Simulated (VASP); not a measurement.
System: wurtzite GaN, space group P6_3mc (No. 186), 4 atoms in the cell.

```
Ga N
1.0
     3.19927    0.00000    0.00000
    -1.59963    2.77065    0.00000
     0.00000    0.00000    5.21966
Ga N
2 2
Direct
  0.33333 0.66667 0.99937
  0.66667 0.33333 0.49937
  0.33333 0.66667 0.37563
  0.66667 0.33333 0.87563
```

Level of theory: rev-vdW-DF2, VASP PAW PBE potentials, release 64 (Ga_d, N), no spin polarisation, no spin-orbit coupling, 12×12×5 k mesh, 520 eV cutoff, Gaussian smearing of 0.03 eV; code VASP.

Predict the main features of the density of states.

There is a gap; over the k points computed it is 1.80 eV (direct to within 0.02 eV). Within the window shown, the tallest peak of the filled states lies 1.4 eV under the valence-band top, at about 3.4 states per eV and cell.

The PAW data sets were made with another functional. LDA, GGA and most meta-GGA functionals understate gaps. The cell was derived from a database entry in an earlier step, so it needn't be the measured one.

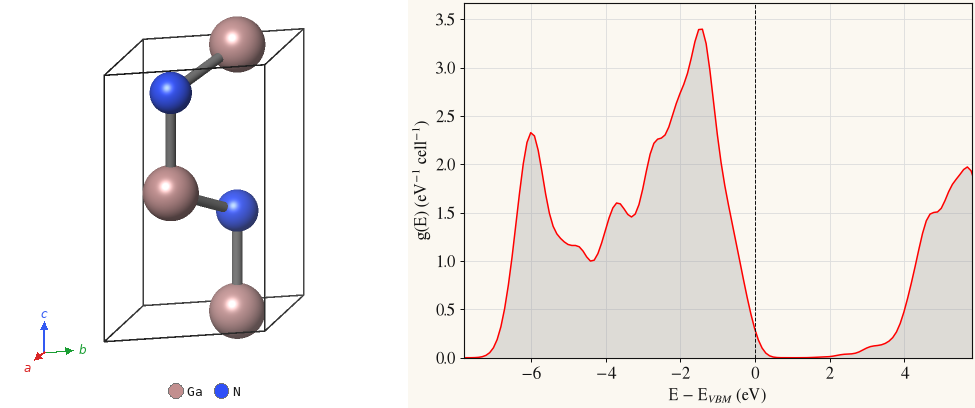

Density of states, beside the structure. Energies are counted from the top of the valence band. The DOS curve is built from the levels of the k mesh with Gaussians 0.55 eV wide, which also blur the band edges; ripples of that width can come from the mesh.

Run time: the rev-vdW-DF2 band structure behind this (4 atoms in its input) took 2.7 min of wall time on one MPI rank of Intel Xeon Platinum 8259CL (Skylake/Cascade Lake). The command was `mpirun -np 1 vasp_std > vasp.out`. The host was shared with other jobs, which can slow a run.
